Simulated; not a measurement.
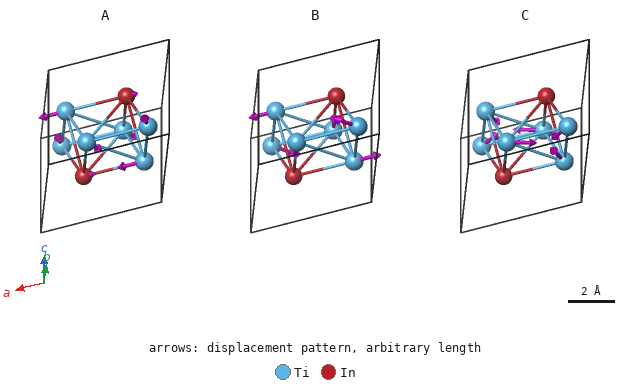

Modes of crystalline Ti3In, space group P6₃/mmc (No. 194), at the zone centre (one member of each degenerate set). Displacements are drawn as purple arrows; their common scale and sign are arbitrary. The picture is a ball-and-stick view of the cell of the calculation, seen from a free direction.

Theory: DFT PBE, scalar-relativistic, plane waves, PAW.

The frequencies depend somewhat on the k-mesh and the smearing.

Give the symmetry species and the selection rules of each.

Answer. A is E₁u, infrared-active by symmetry (235 cm⁻¹). B is A₂g, silent by symmetry (neither infrared- nor Raman-active) (170 cm⁻¹). C is A₁g, Raman-active by symmetry (214 cm⁻¹). The crystal has a centre of inversion, so no mode is both. In a metal the free carriers screen the infrared response.

Run time: a run of the PBE phonon calculation behind this took 28 min of wall time on one thread of Intel Xeon at 2.5 GHz (Skylake/Cascade Lake), with a peak memory of 1.7 GiB. The host was shared with other jobs. The program was a development build.
